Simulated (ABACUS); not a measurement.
BeTe: single-point calculation at one volume of an equation of state (part 1 of 2)

BeTe (F-43m, 2 atoms in the cell), computed with Kohn-Sham DFT of a periodic cell, PBEsol, PseudoDojo NC SR 0.4.1 PBEsol standard, no spin polarisation (ABACUS 3.10.1).

The structure derives from an entry of the Crystallography Open Database. It belongs to a series of runs on one base structure; here: volume scaled by 1.06.

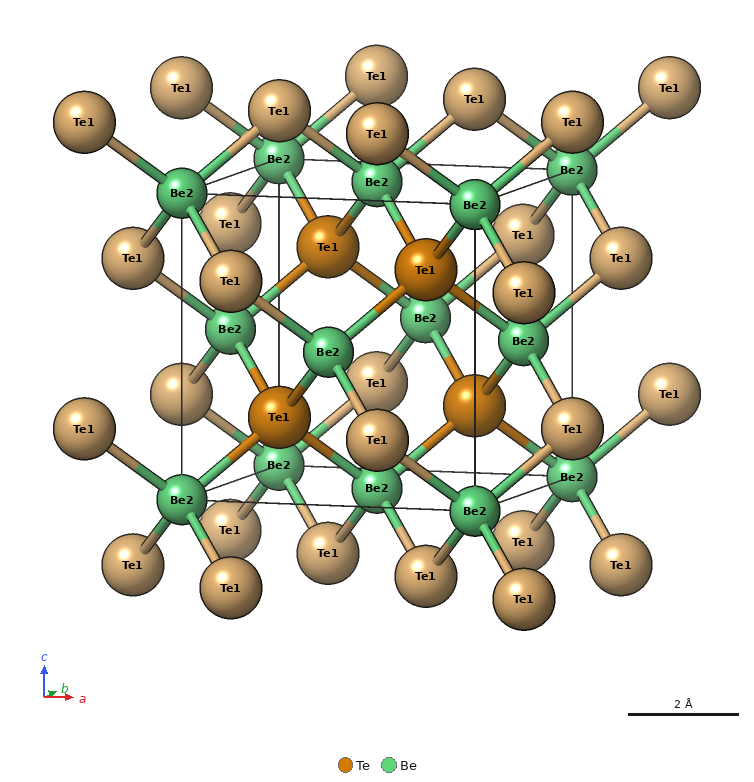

The structure as given in the input (ball-and-stick view of the cell 4 times as large as that of the calculation, set on its symmetry axes, seen slightly off an axis; neighbours outside the cell are drawn fainter; atoms are numbered from 1 in the order of the input). An atom can appear more than once, as a periodic image.

Results in brief:

| quantity | value |
| --- | --- |
| outcome | converged |
| space group (tolerance 0.01 Å) | F-43m (216) |
| electrons treated | 20 |
| free energy | −3226.9511 eV |
| Fermi energy | 8.471 eV |
| gap on the k-point mesh | 1.90 eV |
| pressure | −1.24 GPa |
| largest force (length of the vector) | under 0.001 eV/Å |
| hardware | 4 threads of Intel Xeon (Sapphire Rapids), 32 GiB of memory available, shared host |

Input file:
```
INPUT_PARAMETERS
suffix              BeTe
calculation         scf
basis_type          pw
pseudo_dir          ./
symmetry            1
dft_functional      pbesol
ecutwfc             89
pseudo_rcut         7
nspin               1
nbands              14
ks_solver           dav
smearing_method     fd
smearing_sigma      0.00367493
scf_thr             1e-08
scf_nmax            100
mixing_type         broyden
mixing_beta         0.7
cal_force           1
cal_stress          1
kpar                4
```

File STRU:
```
ATOMIC_SPECIES
Te 127.6000 Te.upf
Be 9.0122 Be.upf

LATTICE_CONSTANT
1.8897261246

LATTICE_VECTORS
0.0000000000 2.8243275181 2.8243275181
2.8243275181 0.0000000000 2.8243275181
2.8243275181 2.8243275181 0.0000000000

ATOMIC_POSITIONS
Direct

Te
0.0
1
0.7500000000 0.7500000000 0.7500000000 1 1 1

Be
0.0
1
0.0000000000 0.0000000000 0.0000000000 1 1 1
```

File KPT:
```
K_POINTS
0
Gamma
8 8 8 0 0 0
```

Command:
```bash
OMP_NUM_THREADS=1 mpirun -np 4 abacus > log
```

Log:
```
ABACUS v3.10.1

               Atomic-orbital Based Ab-initio Computation at UStc

 ------------------------------------------------------------------------------------

 READING GENERAL INFORMATION
                           global_out_dir = OUT.BeTe/
                           global_in_card = INPUT
                               pseudo_dir = ./
                              orbital_dir =
                                    DSIZE = 4
                                    GSIZE = 1

 READING UNITCELL INFORMATION
                                    ntype = 2
                  lattice constant (Bohr) = 1.88973
              lattice constant (Angstrom) = 1

 READING ATOM TYPE 1
                               atom label = Te
                      L=0, number of zeta = 1
                      L=1, number of zeta = 1
                      L=2, number of zeta = 1
             number of atom for this type = 1

 READING ATOM TYPE 2
                               atom label = Be
                      L=0, number of zeta = 1
                      L=1, number of zeta = 1
                      L=2, number of zeta = 1
             number of atom for this type = 1

                        TOTAL ATOM NUMBER = 2
DIRECT COORDINATES
    atom                   x                   y                   z     mag                  vx                  vy                  vz
taud_Te1            0.7500000000        0.7500000000        0.7500000000  0.0000        0.0000000000        0.0000000000        0.0000000000
taud_Be1            0.0000000000        0.0000000000        0.0000000000  0.0000        0.0000000000        0.0000000000        0.0000000000

                          Volume (Bohr^3) = 304.069
                             Volume (A^3) = 45.0583

 Lattice vectors: (Cartesian coordinate: in unit of a_0)
                   +0            +2.82433            +2.82433
             +2.82433                  +0            +2.82433
             +2.82433            +2.82433                  +0
 Reciprocal vectors: (Cartesian coordinate: in unit of 2 pi/a_0)
            -0.177033           +0.177033           +0.177033
            +0.177033           -0.177033           +0.177033
            +0.177033           +0.177033           -0.177033
 The esolver type has been set to : ksdft_pw

                PAO radial cut off (Bohr) = 7

 Read in pseudopotential file is Te.upf
                     pseudopotential type = NC
          exchange-correlation functional = PBESOL
                 nonlocal core correction = 1
                        valence electrons = 16
                                     lmax = 2
                           number of zeta = 3
                     number of projectors = 6
                           L of projector = 0
                           L of projector = 0
                           L of projector = 1
                           L of projector = 1
                           L of projector = 2
                           L of projector = 2
                PAO radial cut off (Bohr) = 7

 Read in pseudopotential file is Be.upf
                     pseudopotential type = NC
          exchange-correlation functional = PBESOL
                 nonlocal core correction = 0
                        valence electrons = 4
                                     lmax = 1
                           number of zeta = 2
                     number of projectors = 4
                           L of projector = 0
                           L of projector = 0
                           L of projector = 1
                           L of projector = 1
     initial pseudo atomic orbital number = 11

 SETUP THE ELECTRONS NUMBER
            electron number of element Te = 16
      total electron number of element Te = 16
            electron number of element Be = 4
      total electron number of element Be = 4
            AUTOSET number of electrons:  = 20
                           occupied bands = 10
                                   NBANDS = 14
                                   NLOCAL = 18

%%%%%%%%%%%%%%%%%%%%%%%%%%%%%%%%%%%%%%%%%%%%%%%%%%%%%%%%%%%%%%%%%%%%%%%%%%%%%%%%%%%%%%%%%%%%%%%%%%%%%%%%%%
 Warning: the number of valence electrons in pseudopotential > 6 for Te: [Kr] 4d10 5s2 5p4
 Warning: the number of valence electrons in pseudopotential > 2 for Be: [He] 2s2
 Pseudopotentials with additional electrons can yield (more) accurate outcomes, but may be less efficient.
 If you're confident that your chosen pseudopotential is appropriate, you can safely ignore this warning.
%%%%%%%%%%%%%%%%%%%%%%%%%%%%%%%%%%%%%%%%%%%%%%%%%%%%%%%%%%%%%%%%%%%%%%%%%%%%%%%%%%%%%%%%%%%%%%%%%%%%%%%%%%

 SETUP THE PLANE WAVE BASIS
 energy cutoff for charge/potential (unit:Ry) = 356
            fft grid for charge/potential = [ 45, 45, 45 ]
                        fft grid division = [ 1, 1, 1 ]
        big fft grid for charge/potential = [ 45, 45, 45 ]
                                     nbxx = 91125
                                     nrxx = 91125

 SETUP PLANE WAVES FOR CHARGE/POTENTIAL
                    number of plane waves = 34429
                         number of sticks = 1393

 PARALLEL PW FOR CHARGE/POTENTIAL
     PROC   COLUMNS(POT)             PW
        1           1393          34429
 --------------- sum -------------------
        1           1393          34429
                            number of |g| = 344
                                  max |g| = 32.187
                                  min |g| = 0

----------- Double Check Mixing Parameters Begin ------------
mixing_type: broyden
mixing_beta: 0.7
mixing_gg0: 1
mixing_gg0_min: 0.1
mixing_ndim: 8
----------- Double Check Mixing Parameters End ------------

 LATTICE VECTORS: (CARTESIAN COORDINATE: IN UNIT OF A0)
                   +0            +2.82433            +2.82433
             +2.82433                  +0            +2.82433
             +2.82433            +2.82433                  +0
                       right hand lattice = 1
                                   NORM_A = 3.9942
                                   NORM_B = 3.9942
                                   NORM_C = 3.9942
                           ALPHA (DEGREE) = 60
                           BETA  (DEGREE) = 60
                           GAMMA (DEGREE) = 60

 The lattice vectors have been changed (STRU_SIMPLE.cif)

(for optimal symmetric configuration:)
                             BRAVAIS TYPE = 3
                     BRAVAIS LATTICE NAME = 03. Cubic F (face-centered)
                                    ibrav = 3
                                    IBRAV = 3
                                  BRAVAIS = FACE CENTERED CUBIC
                       LATTICE CONSTANT A = 5.64866
Original cell was already a primitive cell.
                        ROTATION MATRICES = 48
              PURE POINT GROUP OPERATIONS = 24
                   SPACE GROUP OPERATIONS = 24
                                       C2 = 3
                                       C3 = 8
                                       C4 = 0
                                       C6 = 0
                                       S1 = 6
                                       S3 = 0
                                       S4 = 6
                                       S6 = 0
                              POINT GROUP = T_d
                                       C2 = 3
                                       C3 = 8
                                       C4 = 0
                                       C6 = 0
                                       S1 = 6
                                       S3 = 0
                                       S4 = 6
                                       S6 = 0
               POINT GROUP IN SPACE GROUP = T_d
```
